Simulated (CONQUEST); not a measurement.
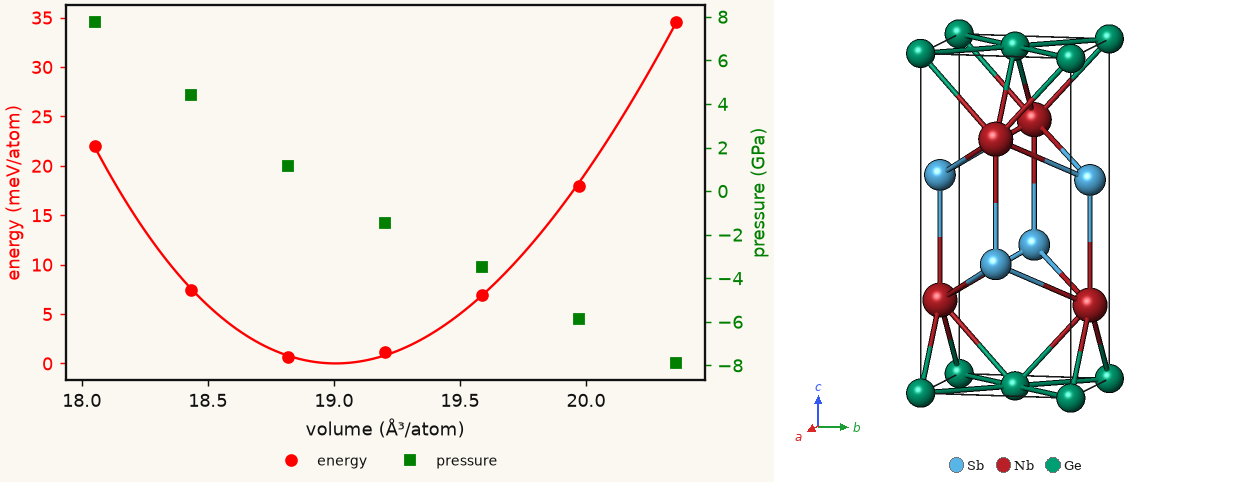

Caption: Energy and pressure against volume for NbGeSb, space group P4/nmm (No. 129). The conventional cell is drawn beside the plot.

A third-order Birch–Murnaghan fit gives V0 = 19.01 Å³/atom, B0 = 132 GPa and B′ = 5.0. The energy is 21.97 meV/atom at volume 18.05 Å³/atom and 34.53 meV/atom at 20.36 Å³/atom; the lowest computed point is at volume 18.82 Å³/atom (0.63 meV/atom), and no other minimum shows. The pressure falls from 7.75 GPa at volume 18.05 Å³/atom to −7.91 GPa at 20.36 Å³/atom, and changes sign near 18.99 Å³/atom.

Calculation (CONQUEST 1.3): DFT in numerical atomic orbitals with pseudopotentials, no spin polarisation; energies at scaled volumes of the given cell, shape and fractions fixed, counted from the fit's minimum, third-order Birch-Murnaghan fit. Level: PBEsol.

| setting | value |
| --- | --- |
| k mesh | 6×6×3 |
| occupations | Fermi–Dirac |
| smearing width | 0.05 eV |
| potentials | PseudoDojo NC PBEsol |
| program settings | basis DZP, grid points 36,36,80 |

Cell as given: a = 3.735 Å, b = 3.735 Å, c = 8.258 Å, α = 90.00°, β = 90.00°, γ = 90.00°; 6 atoms.

Limits of the calculation: shape and atomic fractions are frozen while scaling, which makes layered, chain and framework solids too stiff.

Cost: the PBEsol equation of state behind this took 10 min of wall time on one thread of AMD EPYC 9R45 (Zen 5). The host was shared, so the time is rough.
